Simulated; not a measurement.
**Single-point calculation of C$_{41}$O (part 2 of 2)**

Continued. System: C$_{41}$O (slab, 42 atoms in the cell). Method: DFT PBE+D3(BJ), scalar-relativistic, plane waves, PAW, PAW set soft_1, no spin polarisation; cutoff 420 eV, 4×4×1 k-mesh, Gaussian smearing of 0.05 eV. The structure derives from an entry of the Crystallography Open Database.

### Output, continued
```
--- Forces (eV/Å), atoms counted from 1 ---
  atom   1  C     -2.58671070     6.09353600     1.14130436
  atom   2  C     -2.58660716     6.09165260     1.14172717
  atom   3  C     -2.58586881     6.09320979     1.14132244
  atom   4  C     -2.58687267     6.09146145     1.14171088
  atom   5  C      2.58660656    -6.09359074     1.14126164
  atom   6  C      2.58644488    -6.09174539     1.14181561
  atom   7  C      2.58592616    -6.09328563     1.14147819
  atom   8  C      2.58700694    -6.09130887     1.14157296
  atom   9  C     -0.16030475     0.37795607    -1.15232429
  atom  10  C     -0.16124443     0.37866391    -1.15349228
  atom  11  C     -0.16097372     0.37843038    -1.15246409
  atom  12  C     -0.16160178     0.37843989    -1.15330064
  atom  13  C      0.16125364    -0.37775384    -1.15236453
  atom  14  C      0.16143839    -0.37860208    -1.15344614
  atom  15  C      0.16015698    -0.37801220    -1.15256126
  atom  16  C      0.16137159    -0.37862644    -1.15317355
  atom  17  C     -0.00262785    -0.00511428     0.01012559
  atom  18  C     -0.00340553    -0.00503978     0.01269705
  atom  19  C     -0.00283943    -0.00719638     0.01067881
  atom  20  C     -0.00338069    -0.00496803     0.01264556
  atom  21  C      0.00360122     0.00642671     0.00984799
  atom  22  C      0.00329085     0.00489605     0.01276590
  atom  23  C      0.00308765     0.00452109     0.01140440
  atom  24  C      0.00316259     0.00540853     0.01257558
  atom  25  C      0.00704734    -0.00274816    -0.00645625
  atom  26  C      0.00428643     0.00454521    -0.01206998
  atom  27  C      0.00350436     0.00306686    -0.00225801
  atom  28  C      0.00567432     0.00420893    -0.01225671
  atom  29  C     -0.00661413     0.00065143    -0.00414668
  atom  30  C     -0.00541234    -0.00484821    -0.01236309
  atom  31  C     -0.00620768     0.00287096    -0.01044200
  atom  32  C     -0.00460784    -0.00546547    -0.00977457
  atom  33  C      0.00364478    -0.00448816     0.00612012
  atom  34  C      0.00964677    -0.01021869     0.01298876
  atom  35  C      0.00574633    -0.00757138     0.02021949
  atom  36  C      0.00882403    -0.00888801     0.01108837
  atom  37  C     -0.00837552     0.00492131     0.01192778
  atom  38  C     -0.00917710     0.01041598     0.01219389
  atom  39  C     -0.00262230     0.00261661     0.00322151
  atom  40  C     -0.00973972     0.00834361     0.01467561
  atom  41  O      0.00391037     0.00385971     1.54037329
  atom  42  C     -0.00042992    -0.00064681    -1.56441321
  max |Σ_I F_I| component: 4.36e-4 eV/Å
--- Band table (eV; the first three rows and the last of 10) ---
  k-point 0: bands = ["-26.0607", "-21.3235", "-21.0435", "-19.9486", "-19.8238", "-19.6936", "-19.5647", "-19.4734", "-19.2166", "-18.2201", "-18.1032", "-17.8192", "-17.6986", "-16.7594", "-16.5643", "-16.0102", "-15.9742", "-15.9069", "-15.8596", "-15.3306", "-15.3052", "-14.4177", "-14.3968", "-14.2674", "-14.1755", "-13.9052", "-13.8186", "-12.6020", "-12.5418", "-11.3524", "-11.3315", "-11.2740", "-11.2694", "-11.1762", "-11.1083", "-11.1015", "-10.5933", "-10.5658", "-10.1639", "-10.1424", "-10.0505", "-9.6851", "-9.6304", "-8.9226", "-8.9219", "-8.7362", "-8.6956", "-8.6925", "-8.6908", "-8.6514", "-8.6043", "-8.1930", "-8.1454", "-7.9615", "-7.8399", "-7.8127", "-7.8045", "-7.7773", "-7.7198", "-7.3887", "-7.3029", "-7.1061", "-6.9793", "-6.4293", "-6.2858", "-6.1182", "-6.1050", "-5.4843", "-5.3382", "-5.3357", "-4.8229", "-4.7365", "-4.6593", "-4.6170", "-4.3465", "-4.0631", "-3.9731", "-3.9269", "-3.8788", "-3.6639", "-3.4897", "-3.4206", "-3.3589", "-2.7619", "-2.5854", "-2.5169", "-1.9769", "-1.9143", "-1.8283", "-1.6162", "-1.4702", "-1.3255", "-1.3074", "-0.8514", "-0.6644", "-0.4999", "-0.3503", "0.0674", "0.7657", "0.7772", "0.7978", "1.2821", "1.4071", "1.8443", "1.9226", "2.3954", "2.4881", "2.9479", "3.0203", "3.2200", "3.5588", "4.0027", "4.1427", "4.2043", "4.4517", "4.6257", "4.6604", "4.6796", "4.8653", "4.9632", "5.1614", "5.2548", "5.4076", "5.4963", "5.6016", "5.6138", "5.7196"]
  k-point 1: bands = ["-26.0607", "-21.2283", "-20.9596", "-20.4793", "-20.2932", "-19.3842", "-19.1382", "-19.0318", "-18.9573", "-18.6171", "-18.4576", "-17.2537", "-17.1858", "-16.9846", "-16.9715", "-16.5747", "-16.4240", "-16.0867", "-15.9518", "-15.3360", "-15.3353", "-14.2977", "-14.2159", "-13.6440", "-13.5837", "-13.4766", "-13.4711", "-12.7743", "-12.7131", "-12.1116", "-12.0794", "-11.2515", "-11.1807", "-11.1756", "-11.0170", "-10.9833", "-10.4235", "-10.3952", "-10.3628", "-10.3425", "-9.9114", "-9.3270", "-9.2952", "-9.2304", "-9.2281", "-9.1320", "-9.1248", "-8.8211", "-8.6945", "-8.6935", "-8.3606", "-8.3024", "-8.1267", "-8.0174", "-7.7320", "-7.7085", "-7.5677", "-7.5658", "-7.5550", "-7.3514", "-7.3082", "-7.0474", "-6.7315", "-6.3722", "-6.3537", "-6.1063", "-5.8641", "-5.3124", "-5.2684", "-4.8528", "-4.8099", "-4.7373", "-4.7187", "-4.6172", "-4.5724", "-4.4262", "-4.1421", "-3.9952", "-3.9265", "-3.8629", "-3.6564", "-3.6175", "-3.4951", "-3.0445", "-2.8989", "-2.4806", "-2.3889", "-1.6097", "-1.6085", "-1.4955", "-1.4572", "-0.8765", "-0.8383", "-0.6751", "-0.5705", "-0.2233", "0.0895", "0.3022", "0.7547", "0.7766", "0.8298", "0.8328", "1.2267", "1.3231", "1.6459", "2.5543", "2.6686", "2.9099", "3.1389", "3.2326", "3.3722", "3.4860", "3.7028", "3.7318", "4.3623", "4.5526", "4.6384", "4.7103", "4.8841", "4.9094", "5.1169", "5.1319", "5.1889", "5.4180", "5.5674", "5.6593", "5.7186"]
  k-point 2: bands = ["-26.0607", "-20.9455", "-20.9437", "-20.7093", "-20.7075", "-19.1250", "-19.1227", "-18.9125", "-18.9101", "-17.9948", "-17.9944", "-17.9877", "-17.9872", "-16.6178", "-16.6147", "-16.5284", "-16.5256", "-16.0978", "-16.0974", "-15.9979", "-15.9979", "-13.3500", "-13.3476", "-13.3415", "-13.3391", "-12.9172", "-12.9156", "-12.8916", "-12.8899", "-12.5005", "-12.5002", "-12.4379", "-12.4378", "-11.1775", "-10.3101", "-10.3093", "-10.2722", "-10.2709", "-9.9979", "-9.9943", "-9.9823", "-9.9792", "-9.4991", "-9.4971", "-9.3564", "-9.3555", "-9.3512", "-9.3505", "-8.6946", "-8.6937", "-7.9233", "-7.9215", "-7.8603", "-7.8587", "-7.8346", "-7.8329", "-7.6374", "-7.6348", "-7.3659", "-7.3658", "-7.3650", "-7.3650", "-6.2009", "-6.1982", "-6.1063", "-5.4779", "-5.4771", "-5.4735", "-5.4732", "-5.1005", "-5.0963", "-4.8470", "-4.8295", "-4.6041", "-4.5958", "-4.2032", "-4.2003", "-4.0274", "-4.0273", "-3.8798", "-3.8788", "-3.5867", "-3.5863", "-3.5796", "-3.5794", "-1.9808", "-1.9788", "-1.9558", "-1.9540", "-1.1018", "-1.0959", "-1.0770", "-1.0689", "-0.0600", "-0.0577", "0.2712", "0.2721", "0.7492", "0.7765", "0.8956", "0.8972", "0.9165", "0.9199", "1.2770", "1.2784", "1.5551", "1.5562", "2.9650", "3.0487", "3.6741", "3.7045", "3.7734", "3.9147", "4.1252", "4.1581", "4.1755", "4.1803", "4.2147", "4.2183", "4.8113", "4.8717", "4.9008", "5.0967", "5.5999", "5.7156", "5.8222", "5.9008"]
  k-point 9: bands = ["-26.0607", "-20.8965", "-20.8961", "-20.7610", "-20.7606", "-19.0779", "-19.0774", "-18.9618", "-18.9612", "-18.0938", "-18.0937", "-17.8831", "-17.8830", "-16.6064", "-16.6058", "-16.5473", "-16.5466", "-16.0680", "-16.0679", "-16.0169", "-16.0168", "-13.3597", "-13.3592", "-13.3317", "-13.3311", "-12.9416", "-12.9412", "-12.8617", "-12.8613", "-12.4920", "-12.4919", "-12.4443", "-12.4443", "-11.1775", "-10.3076", "-10.3073", "-10.2795", "-10.2789", "-9.9900", "-9.9899", "-9.9872", "-9.9855", "-9.3660", "-9.3658", "-9.3385", "-9.3383", "-9.2002", "-9.1997", "-8.6947", "-8.6942", "-8.3052", "-8.3048", "-7.8467", "-7.8467", "-7.8450", "-7.8441", "-7.3714", "-7.3713", "-7.3641", "-7.3639", "-7.3470", "-7.3465", "-6.5719", "-6.5713", "-6.1524", "-6.1520", "-6.1046", "-4.8733", "-4.8718", "-4.8559", "-4.8461", "-4.6727", "-4.6719", "-4.6517", "-4.6514", "-4.5680", "-4.5666", "-4.1404", "-4.1403", "-3.7648", "-3.7644", "-3.6686", "-3.6681", "-3.3177", "-3.3177", "-2.0822", "-2.0819", "-1.8619", "-1.8614", "-1.1962", "-1.1958", "-0.9910", "-0.9890", "-0.0726", "-0.0711", "0.3692", "0.3699", "0.6573", "0.6592", "0.7438", "0.7662", "0.9539", "0.9540", "1.5617", "1.5627", "1.6595", "1.6598", "3.1745", "3.3327", "3.7480", "3.7486", "4.0221", "4.1076", "4.1684", "4.3536", "4.3676", "4.4449", "4.6202", "4.6325", "4.7330", "4.7437", "5.0885", "5.1308", "5.1937", "5.1952", "5.3799", "5.3811"]
```

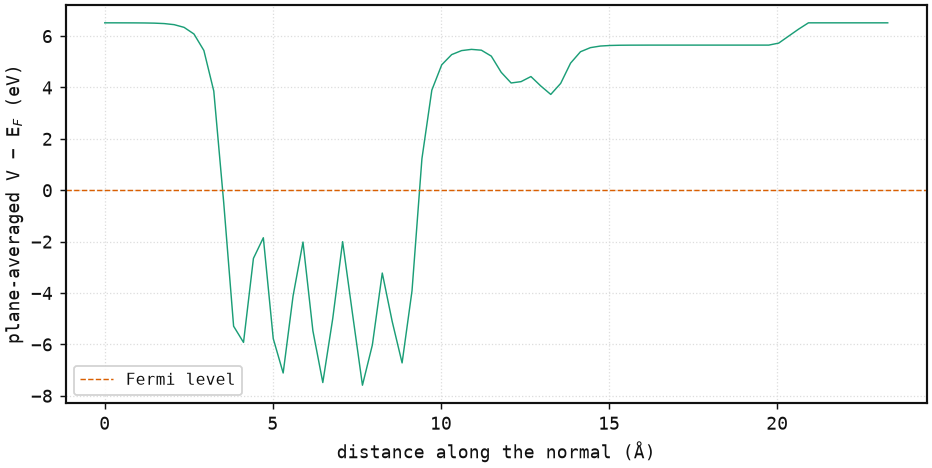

Plane average of the electrostatic potential energy of an electron across the cell, from the Fermi level. The vacuum level lies 5.65 eV above the Fermi level on the upper side and 6.52 eV on the lower.

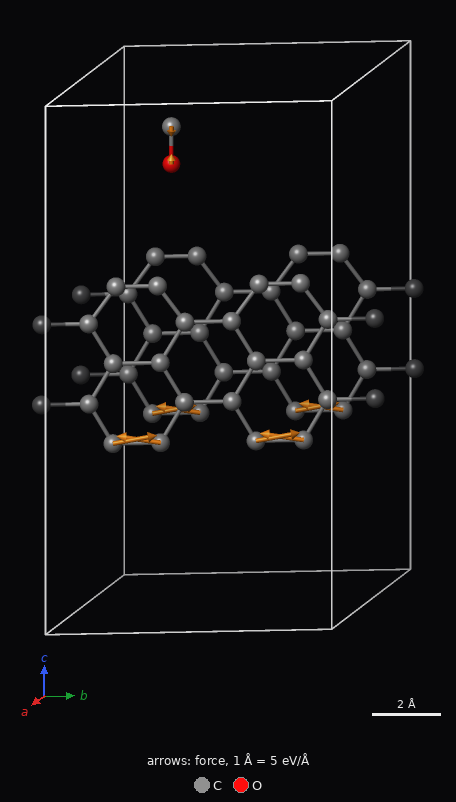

Forces on the atoms as orange arrows (ball-and-stick view of the cell of the calculation, with the vacuum cut short, seen slightly off an axis; neighbours outside the cell are drawn fainter); the smallest are left out. The largest act on C1, C2, C3, C4, C5, C6 and 2 more (6.72 eV/Å). Atoms are counted from 1 in the order of the input and aren't labelled in the picture. The geometry is not a stationary point of this energy.

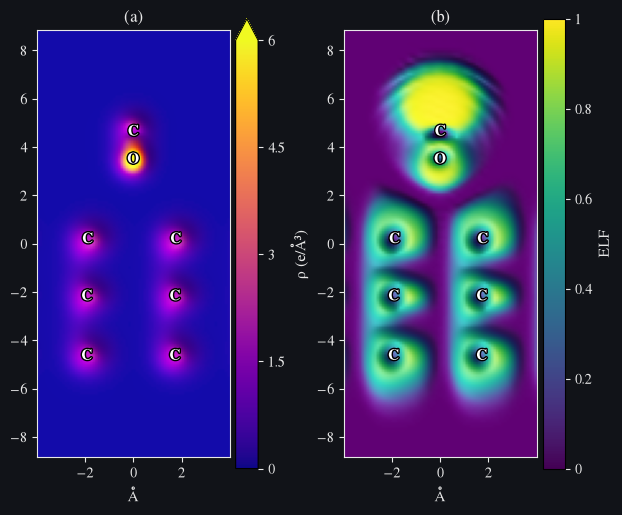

(a) valence charge density (pseudo); (b) ELF on the (010) plane of the calculation cell, a cut from vacuum to vacuum. The section cuts through C and O sites. C–O (1.15 Å): the density is about 4 e/Å³ at the midpoint; the ELF peaks at about 0.85 between the atoms (inside overlapping PAW spheres, so only a guide); a multiple bond by its length, whose ELF region spreads away from the axis. The density dies away to nearly zero in the vacuum. In a PAW calculation such maps are meaningful between the atoms, not at the nuclei.

### Results in brief

| quantity | value |
| --- | --- |
| outcome | converged |
| electrons treated | 170 |
| free energy | −10820.0702 eV |
| vacuum level above the Fermi level, top face | 5.65 eV |
| vacuum level above the Fermi level, bottom face | 6.52 eV |
| Fermi energy | −2.556 eV |
| gap on the k-point mesh | 0.010 eV |
| work function (upper face) | 5.65 eV |
| largest force (length of the vector) | 6.718 eV/Å |
| wall time | 2.1 min (CPU time 8.3 min) |
| peak memory | 3.8 GiB |

### Remarks

The program warns: the exchange-correlation potential is rough where the density is thin.
